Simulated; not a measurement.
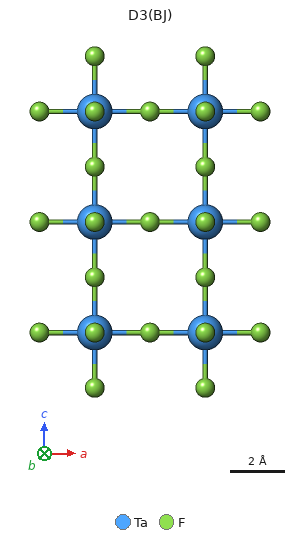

Solid TaF3 (set up in Pm-3m), relaxed (cell and atoms) with several dispersion corrections. The picture shows the result with D3(BJ). Style: ball-and-stick. Shown: the cell of the calculation, repeated 1 × 1 × 2 with one cell outlined, along the b axis.

Computed with an electronic-structure code: PBE, built-in PAW. (plane-wave cutoff 420 eV; k-point mesh 7 × 7 × 7; occupations fermi-dirac; smearing width 0.05 eV; no spin polarisation; cell and atoms relaxed; force threshold 0.01 eV/Å)

| dispersion correction | volume (Å³/atom) | a (Å) |
| --- | --- | --- |
| none | ? | ? |
| D3(BJ) | 17.374 | 4.111 |
| D4 | 17.423 | 4.115 |
| D3(BJ)-ATM | 17.388 | 4.112 |

Estimate the missing row from the others, and compare with the calculation.

With none the volume is the largest of the series, above D4 (17.423). The calculation gives 17.554 Å³/atom (a = 4.126 Å). In order of volume: D3(BJ) < D3(BJ)-ATM < D4 < none; the spread is 1.0 %.

Whether another phase lies lower wasn't checked.

Time and hardware: 4 timed runs behind this (inputs of 4 atoms) took 9.7 to 14 s of wall time each, on 2 threads of Arm Neoverse V1. Of these: PBE+D3(BJ) cell relaxation, 9.7 s; PBE cell relaxation, 13 s; PBE+D4 cell relaxation, 14 s. This isn't a like-for-like benchmark. The hosts were shared with other jobs. The program was a development build.
